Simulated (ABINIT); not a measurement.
Run report: TiAu, optical-spectrum calculation (part 2 of 2)

Continued. System: TiAu (2 atoms in the cell). Method: Kohn-Sham DFT of a periodic cell, PBEsol, PseudoDojo NC SR PBEsol v0.4.1 standard, no spin polarisation (ABINIT 10.8.3); cutoff 1034.03 eV, 12×12×12 k-mesh, fermi-dirac of 0.136 eV. The structure derives from an entry of the Crystallography Open Database.

Geometry of the input (Å; fractional positions):
```
3.2540  0.0000  0.0000
0.0000  3.2540  0.0000
0.0000  0.0000  3.2540
Au 0.0000  0.0000  0.0000
Ti 0.5000  0.5000  0.5000
```

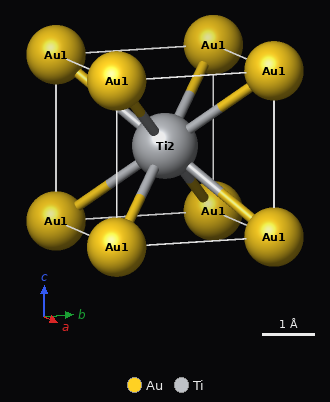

**Figure 1.** The structure as given in the input (ball-and-stick view of the cell of the calculation, seen slightly off an axis; atoms are numbered from 1 in the order of the input).

## The program's output, continued
```
--- !ResultsGS
iteration_state: {dtset: 1, }
comment   : Summary of ground state results
lattice_vectors:
- [  6.1491688,   0.0000000,   0.0000000, ]
- [  0.0000000,   6.1491688,   0.0000000, ]
- [  0.0000000,   0.0000000,   6.1491688, ]
lattice_lengths: [   6.14917,    6.14917,    6.14917, ]
lattice_angles: [ 90.000,  90.000,  90.000, ] # degrees, (23, 13, 12)
lattice_volume:   2.3251408E+02
convergence: {deltae: -4.377E-12, res2:  9.156E-13, residm:  1.490E-03, diffor: null, }
etotal    :  -2.06751151E+02
entropy   :   0.00000000E+00
fermie    :   4.31225341E-01
cartesian_stress_tensor: # hartree/bohr^3
- [  1.61170441E-04,   0.00000000E+00,   0.00000000E+00, ]
- [  0.00000000E+00,   1.61170441E-04,   0.00000000E+00, ]
- [  0.00000000E+00,   0.00000000E+00,   1.61170441E-04, ]
pressure_GPa:  -4.7418E+00
xred      :
- [  0.0000E+00,   0.0000E+00,   0.0000E+00, Au]
- [  5.0000E-01,   5.0000E-01,   5.0000E-01, Ti]
cartesian_forces: # hartree/bohr
- [ -0.00000000E+00,  -0.00000000E+00,  -0.00000000E+00, ]
- [ -0.00000000E+00,  -0.00000000E+00,  -0.00000000E+00, ]
force_length_stats: {min:   0.00000000E+00, max:   0.00000000E+00, mean:   0.00000000E+00, }
...

 Integrated electronic density in atomic spheres:
 ------------------------------------------------
 Atom  Sphere_radius  Integrated_density
    1        2.00000         15.56566723
    2        2.00000          9.44338282
================================================================================

 ----iterations are completed or convergence reached----

 Mean square residual over all n,k,spin=   23.176E-07; max=  14.901E-04
 reduced coordinates (array xred) for    2 atoms
       0.000000000000      0.000000000000      0.000000000000
       0.500000000000      0.500000000000      0.500000000000
 rms dE/dt=  0.0000E+00; max dE/dt=  0.0000E+00; dE/dt below (all hartree)
    1       0.000000000000      0.000000000000      0.000000000000
    2       0.000000000000      0.000000000000      0.000000000000

 cartesian coordinates (angstrom) at end:
    1      0.00000000000000     0.00000000000000     0.00000000000000
    2      1.62700000000000     1.62700000000000     1.62700000000000

 cartesian forces (hartree/bohr) at end:
    1     -0.00000000000000    -0.00000000000000    -0.00000000000000
    2     -0.00000000000000    -0.00000000000000    -0.00000000000000
 frms,max,avg= 0.0000000E+00 0.0000000E+00   0.000E+00  0.000E+00  0.000E+00 h/b

 cartesian forces (eV/Angstrom) at end:
    1     -0.00000000000000    -0.00000000000000    -0.00000000000000
    2     -0.00000000000000    -0.00000000000000    -0.00000000000000
 frms,max,avg= 0.0000000E+00 0.0000000E+00   0.000E+00  0.000E+00  0.000E+00 e/A
 length scales=  6.149168813704  6.149168813704  6.149168813704 bohr
              =  3.254000000000  3.254000000000  3.254000000000 angstroms
 Fermi (or HOMO) energy (hartree) =   0.43123   Average Vxc (hartree)=  -0.46979
 Eigenvalues (hartree) for nkpt=  56  k points:
 kpt#   1, nband= 20, wtk=  0.00463, kpt=  0.0417  0.0417  0.0417 (reduced coord)
  -3.47913   -1.68805   -1.68800   -1.68800   -1.67151   -0.80020   -0.80017   -0.80017
   0.11489    0.20443    0.20443    0.27097    0.27097    0.27224    0.44156    0.44156
   0.49666    0.50215    0.50215    0.67671
      occupation numbers for kpt#   1
   2.00000    2.00000    2.00000    2.00000    2.00000    2.00000    2.00000    2.00000
   2.00000    2.00000    2.00000    2.00000    2.00000    2.00000    0.22464    0.22464
   0.00000    0.00000    0.00000    0.00000
 prteigrs : prtvol=0 or 1, do not print more k-points.

--- !EnergyTerms
iteration_state     : {dtset: 1, }
comment             : Components of total free energy in Hartree
kinetic             :  6.56845180565025E+01
hartree             :  4.02396388112550E+01
xc                  : -3.37278371369649E+01
Ewald energy        : -1.46240742770177E+02
psp_core            :  6.26475261269356E+00
local_psp           : -1.41857249195911E+02
non_local_psp       :  2.89289663635743E+00
internal            : -2.06744022986244E+02
'-kT*entropy'       : -7.12795712301093E-03
total_energy        : -2.06751150943367E+02
total_energy_eV     : -5.62598542512108E+03
band_energy         : -2.10658305294620E+01
...

 Cartesian components of stress tensor (hartree/bohr^3)
  sigma(1 1)=  1.61170441E-04  sigma(3 2)=  0.00000000E+00
  sigma(2 2)=  1.61170441E-04  sigma(3 1)=  0.00000000E+00
  sigma(3 3)=  1.61170441E-04  sigma(2 1)=  0.00000000E+00

-Cartesian components of stress tensor (GPa)         [Pressure= -4.7418E+00 GPa]
- sigma(1 1)=  4.74179808E+00  sigma(3 2)=  0.00000000E+00
- sigma(2 2)=  4.74179808E+00  sigma(3 1)=  0.00000000E+00
- sigma(3 3)=  4.74179808E+00  sigma(2 1)=  0.00000000E+00

================================================================================
== DATASET  2 ==================================================================

--- !DatasetInfo
iteration_state: {dtset: 2, }
dimensions: {natom: 2, nkpt: 56, mband: 28, nsppol: 1, nspinor: 1, nspden: 1, mpw: 2617, }
cutoff_energies: {ecut:  38.0, pawecutdg:  -1.0, }
electrons: {nelect:   3.10000000E+01, charge:   0.00000000E+00, occopt:   3.00000000E+00, tsmear:   4.99790782E-03, }
meta: {optdriver: 0, ionmov: 0, optcell: 0, iscf: -3, paral_kgb: 0, }
...

 mkfilename : getden/=0, take file _DEN from output of DATASET   1.

 Real(R)+Recip(G) space primitive vectors, cartesian coordinates (Bohr,Bohr^-1):
 R(1)=  6.1491688  0.0000000  0.0000000  G(1)=  0.1626236  0.0000000  0.0000000
 R(2)=  0.0000000  6.1491688  0.0000000  G(2)=  0.0000000  0.1626236  0.0000000
 R(3)=  0.0000000  0.0000000  6.1491688  G(3)=  0.0000000  0.0000000  0.1626236
 Unit cell volume ucvol=  2.3251408E+02 bohr^3
 Angles (23,13,12)=  9.00000000E+01  9.00000000E+01  9.00000000E+01 degrees

 getcut: wavevector=  0.0000  0.0000  0.0000  ngfft=  36  36  36
         ecut(hartree)=     38.000   => boxcut(ratio)=   2.10974
--------------------------------------------------------------------------------

================================================================================

--- !BeginCycle
iteration_state: {dtset: 2, }
solver: {iscf: -3, nstep: 120, nline: 4, wfoptalg: 0, }
tolerances: {tolwfr: 1.00E-12, }
...

     iter   Etot(hartree)      deltaE(h)  residm     vres2
 Non-SCF case, kpt    1 (  0.04167  0.04167  0.04167), residuals and eigenvalues=
  5.33E-13  4.73E-13  4.25E-13  7.57E-13  4.32E-13  2.02E-13  2.30E-13  1.10E-13
  3.72E-13  1.92E-13  1.97E-13  7.90E-13  3.31E-13  2.46E-13  4.67E-13  2.09E-13
  3.40E-13  9.52E-13  7.98E-13  5.19E-13  9.07E-13  3.92E-13  4.80E-13  4.76E-13
  1.98E-13  2.40E-13  7.38E-13  4.28E-13
 -3.4791E+00 -1.6880E+00 -1.6880E+00 -1.6880E+00 -1.6715E+00 -8.0020E-01
 -8.0017E-01 -8.0017E-01  1.1489E-01  2.0443E-01  2.0443E-01  2.7097E-01
  2.7097E-01  2.7224E-01  4.4156E-01  4.4156E-01  4.9666E-01  5.0215E-01
  5.0215E-01  6.7625E-01  6.7676E-01  6.7676E-01  9.2720E-01  9.7084E-01
  9.7084E-01  1.0346E+00  1.0346E+00  1.0374E+00
 prteigrs : prtvol=0 or 1, do not print more k-points.

--- !ResultsGS
iteration_state: {dtset: 2, }
comment   : Summary of ground state results
lattice_vectors:
- [  6.1491688,   0.0000000,   0.0000000, ]
- [  0.0000000,   6.1491688,   0.0000000, ]
- [  0.0000000,   0.0000000,   6.1491688, ]
lattice_lengths: [   6.14917,    6.14917,    6.14917, ]
lattice_angles: [ 90.000,  90.000,  90.000, ] # degrees, (23, 13, 12)
lattice_volume:   2.3251408E+02
convergence: {deltae:  0.000E+00, res2:  0.000E+00, residm:  9.999E-13, diffor:  0.000E+00, }
etotal    :  -2.06751151E+02
entropy   :   0.00000000E+00
fermie    :   4.31225348E-01
cartesian_stress_tensor: null
pressure_GPa: null
xred      :
- [  0.0000E+00,   0.0000E+00,   0.0000E+00, Au]
- [  5.0000E-01,   5.0000E-01,   5.0000E-01, Ti]
cartesian_forces: null
force_length_stats: {min: null, max: null, mean: null, }
...

 Integrated electronic density in atomic spheres:
 ------------------------------------------------
 Atom  Sphere_radius  Integrated_density
    1        2.00000         15.56566714
    2        2.00000          9.44338277
================================================================================

 ----iterations are completed or convergence reached----

 Mean square residual over all n,k,spin=   46.141E-14; max=  99.990E-14
 reduced coordinates (array xred) for    2 atoms
       0.000000000000      0.000000000000      0.000000000000
       0.500000000000      0.500000000000      0.500000000000

 cartesian coordinates (angstrom) at end:
    1      0.00000000000000     0.00000000000000     0.00000000000000
    2      1.62700000000000     1.62700000000000     1.62700000000000
 length scales=  6.149168813704  6.149168813704  6.149168813704 bohr
              =  3.254000000000  3.254000000000  3.254000000000 angstroms
 Eigenvalues (hartree) for nkpt=  56  k points:
 kpt#   1, nband= 28, wtk=  0.00463, kpt=  0.0417  0.0417  0.0417 (reduced coord)
  -3.47913   -1.68805   -1.68800   -1.68800   -1.67151   -0.80020   -0.80017   -0.80017
   0.11489    0.20443    0.20443    0.27097    0.27097    0.27224    0.44156    0.44156
   0.49666    0.50215    0.50215    0.67625    0.67676    0.67676    0.92720    0.97084
   0.97084    1.03465    1.03465    1.03735
      occupation numbers for kpt#   1
   2.00000    2.00000    2.00000    2.00000    2.00000    2.00000    2.00000    2.00000
   2.00000    2.00000    2.00000    2.00000    2.00000    2.00000    0.22464    0.22464
   0.00000    0.00000    0.00000    0.00000    0.00000    0.00000    0.00000    0.00000
   0.00000    0.00000    0.00000    0.00000
 prteigrs : prtvol=0 or 1, do not print more k-points.

--- !EnergyTerms
iteration_state     : {dtset: 2, }
comment             : Components of total free energy in Hartree
kinetic             :  6.56845172113131E+01
hartree             :  4.02396388112550E+01
xc                  : -3.37278371369649E+01
Ewald energy        : -1.46240742770177E+02
psp_core            :  6.26475261269356E+00
local_psp           : -1.41857249195911E+02
non_local_psp       :  2.89289671822266E+00
internal            : -2.06744023749568E+02
'-kT*entropy'       : -7.12795677977718E-03
total_energy        : -2.06751151706348E+02
...

--- !EnergyTermsDC
iteration_state     : {dtset: 2, }
comment             : '"Double-counting" decomposition of free energy'
band_energy         : -2.10658302810507E+01
Ewald energy        : -1.46240742770177E+02
psp_core            :  6.26475261269356E+00
xc_dc               : -4.57022025480528E+01
internal            : -2.06744022986587E+02
'-kT*entropy'       : -7.12795677977718E-03
total_energy_dc     : -2.06751150943367E+02
...

================================================================================
== DATASET  3 ==================================================================

--- !DatasetInfo
iteration_state: {dtset: 3, }
dimensions: {natom: 2, nkpt: 56, mband: 24, nsppol: 1, nspinor: 1, nspden: 1, mpw: 2617, }
cutoff_energies: {ecut:  38.0, pawecutdg:  -1.0, }
electrons: {nelect:   3.10000000E+01, charge:   0.00000000E+00, occopt:   3.00000000E+00, tsmear:   4.99790782E-03, }
meta: {optdriver: 8, wfk_task: 7, }
...

 mkfilename : getwfk/=0, take file _WFK from output of DATASET   2.

--------------------------------------------------------------------------------

 Computation of velocity matrix elements (DDK)

 Parameters extracted from the Abinit header:
    ecut:     38.0
    nkpt:    1728
    mband:   28
    nsppol:  1
    nspinor: 1
    useylm:  0
    inclvkb: 2
    bmin: 1, bmax: 28
    Computing diagonal and off-diagonal matrix elements
    Between band index bmin: 1, bmax: 28

== END DATASET(S) ==============================================================
================================================================================

 -outvars: echo values of variables after computation  --------
            acell      6.1491688137E+00  6.1491688137E+00  6.1491688137E+00 Bohr
           etotal1    -2.0675115094E+02
           etotal2    -2.0675115094E+02
           etotal3     0.0000000000E+00
            fcart1    -0.0000000000E+00 -0.0000000000E+00 -0.0000000000E+00
                      -0.0000000000E+00 -0.0000000000E+00 -0.0000000000E+00
            fcart3     0.0000000000E+00  0.0000000000E+00  0.0000000000E+00
                       0.0000000000E+00  0.0000000000E+00  0.0000000000E+00
           strten1     1.6117044079E-04  1.6117044079E-04  1.6117044079E-04
                       0.0000000000E+00  0.0000000000E+00  0.0000000000E+00
           strten3     0.0000000000E+00  0.0000000000E+00  0.0000000000E+00
                       0.0000000000E+00  0.0000000000E+00  0.0000000000E+00
           xangst      0.0000000000E+00  0.0000000000E+00  0.0000000000E+00
                       1.6270000000E+00  1.6270000000E+00  1.6270000000E+00
             xred      0.0000000000E+00  0.0000000000E+00  0.0000000000E+00
                       5.0000000000E-01  5.0000000000E-01  5.0000000000E-01
 Calculation completed.
```

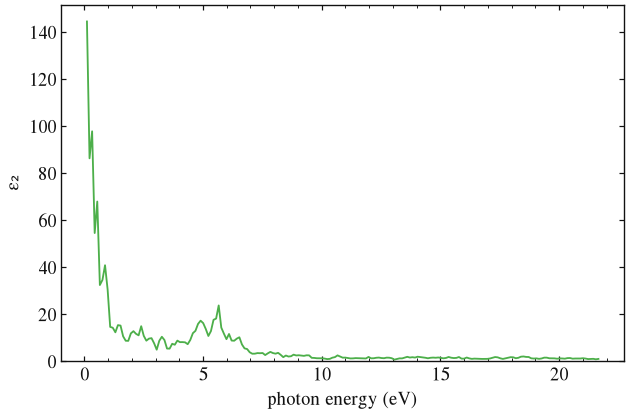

**Figure 2.** Imaginary part of the dielectric function (first component that the program prints). The highest peak, 144.4, lies at 0.11 eV.

## Summary

| quantity | value |
| --- | --- |
| outcome | converged |
| space group (tolerance 0.01 Å) | Pm-3m (221) |
| electrons treated | 31 |
| free energy | −5625.9854 eV |
| Fermi energy of the self-consistent step | 11.734 eV |
| pressure | −4.74 GPa |
| largest force (length of the vector) | under 0.001 eV/Å |
| wall time | 6.6 min |
| peak memory | 2.1 GiB |

Points of doubt noted for this run: no intraband term. Spin–orbit coupling is left out, which matters for Au.

Hardware used: one thread of AMD EPYC 7R43 (Zen 3). The host was shared with other jobs.
